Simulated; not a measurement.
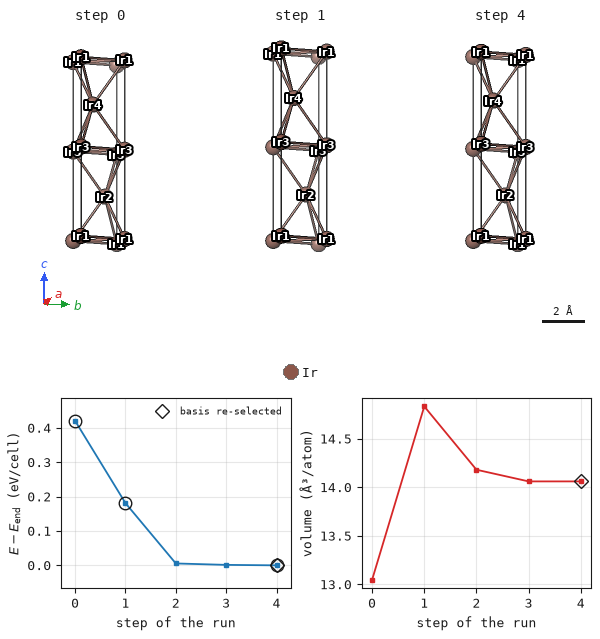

Frames of a relaxation of a crystal of Ir (a generated structure, set up in P6_3/mmc) (coarse preliminary run), marked on the history of the run. Style: ball-and-stick. Shown: the cell of the calculation, from a free direction.

Case: Co → Ir on all its sites, cell and atoms relaxed.

Computed with DFT PBEsol, scalar-relativistic, plane waves, PAW. (plane-wave cutoff 420 eV; k-point mesh 12 × 12 × 4; occupations gaussian; smearing width 0.1 eV; no spin polarisation; cell and atoms relaxed; force threshold 0.05 eV/Å; at most 60 steps)

Question: What happens along the run?

Answer: No atom moves by more than 0.005 Å relative to the cell. The drawn cell changes as follows: a = b 2.648 → 2.710 Å (+2.3 %), c 8.592 → 8.846 Å (+3.0 %); the volume changes by +7.8 %. Among the contacts that change: Ir1–Ir2 2.637 → 2.709 Å, Ir1–Ir1 2.648 → 2.710 Å. The space group stays P6_3/mmc (No. 194). The energy falls by 0.421 eV per cell of the calculation in 3 accepted moves (4 points after the start). All forces vanish by symmetry, so only the cell relaxes. Pressure: 35.26 GPa at the start and 0.28 GPa at the end. The SCF was repeated once at an unchanged geometry on a basis and grid sized afresh for the cell, which shifted the energy by 1.4 meV per cell of the calculation at most. Cost: 33 s on 1 thread of Arm Neoverse V1, on a shared host, peak memory 0.38 GiB. Energy changes below include the shifts from bases selected anew. From step 0 to 1: volume +13.7 %, energy −0.239 eV per cell of the calculation. From step 1 to 4: volume −5.2 %, energy −0.181 eV per cell of the calculation.

```json
{"step": "0", "E − E(0), meV/atom": "0.00", "pressure, GPa": "35.26", "volume, Å³/atom": "13.048", "note": ""}
{"step": "1", "E − E(0), meV/atom": "-59.87", "pressure, GPa": "-17.83", "volume, Å³/atom": "14.833", "note": ""}
{"step": "2", "E − E(0), meV/atom": "-103.78", "pressure, GPa": "-2.90", "volume, Å³/atom": "14.181", "note": ""}
{"step": "3", "E − E(0), meV/atom": "-104.82", "pressure, GPa": "0.33", "volume, Å³/atom": "14.061", "note": ""}
{"step": "4", "E − E(0), meV/atom": "-105.16", "pressure, GPa": "0.28", "volume, Å³/atom": "14.061", "note": "same geometry, new basis"}
```
